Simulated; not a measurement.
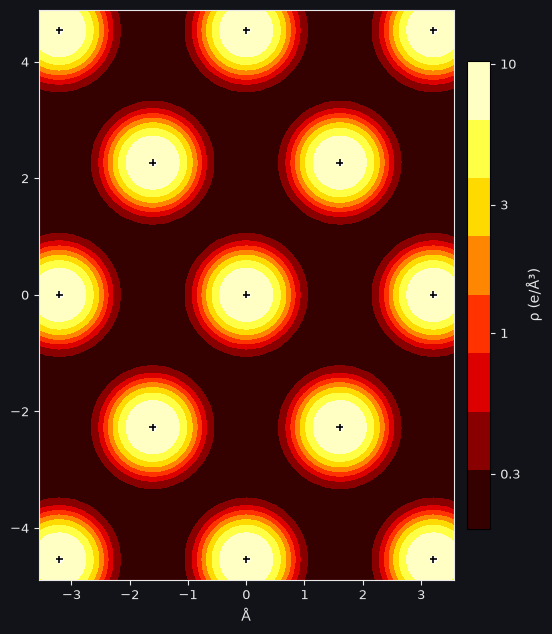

The valence electron density on a plane through atoms (crosses mark nuclei in the plane).

Computed with an electronic-structure code, DFT PBEsol, scalar-relativistic, plane waves, PAW.

Candidates:
A. Ti, a = 3.21 Å, b = 3.21 Å, c = 3.21 Å, α = 90.00°, β = 90.00°, γ = 90.00°. Space group Im-3m; computed without spin polarisation.
B. TaTi (interface cell), a = 3.28 Å, b = 3.28 Å, c = 33.74 Å, α = 125.71°, β = 54.29°, γ = 90.00°. Computed without spin polarisation.
C. P (slab), a = 3.32 Å, b = 5.41 Å, c = 24.78 Å, α = 90.00°, β = 90.00°, γ = 107.87°. Relaxed with some atoms or directions held in place (force components of up to 1.3 eV/Å remain).

> Which system is this?

Candidate A: Ti on the (11̄0) plane of the conventional cell, which holds Ti. Ti–Ti (2.78 Å): the density is about 0.2 e/Å³ at the midpoint.

Time and hardware: 3 timed runs behind this took 13 s to 13 min of wall time each, on 1 to 2 threads of various Arm Neoverse and Intel Xeon processors. The hosts were shared, so the times are rough. The program was a development build.
